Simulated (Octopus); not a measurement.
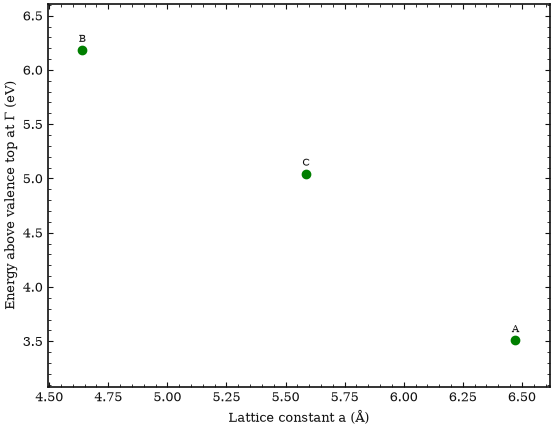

Lowest conduction level at Γ, counted from the valence-band top at Γ, for three rocksalt crystals against the lattice constant, each in its database cell. All by Octopus with PBEsol, without spin-orbit coupling, no moments; potentials: pseudodojo_pbesol (PseudoDojo 0.4, PBEsol).

Q: Which letter is which compound? They are NaCl, NaI and NaF.

A: A is NaI; B is NaF; C is NaCl.

Q: How does the value at Γ change from F to I?

A: NaF 6.18, NaCl 5.04 and NaI 3.51 eV: it falls at each step to the heavier element.

| compound | a (Å) | k mesh | Γ (eV) |
| --- | --- | --- | --- |
| NaF | 4.640 | 10×10×10 | 6.18 |
| NaCl | 5.588 | 8×8×8 | 5.04 |
| NaI | 6.473 | 7×7×7 | 3.51 |

LDA, GGA and most meta-GGA functionals understate gaps. NaCl: the cell is a database's computed one. NaI: spin-orbit coupling is left out, which matters for I. The cells aren't all at rest for this functional, so they lie at different pressures.

Time and hardware: 3 timed runs behind this (PBEsol single point; inputs of 2 atoms) took 2.1 to 4.9 min of wall time each, on one thread of various Arm Neoverse and Intel Xeon processors. Launch command: `OMP_NUM_THREADS=1 octopus > out.log`. The hosts were shared, so the times are rough.
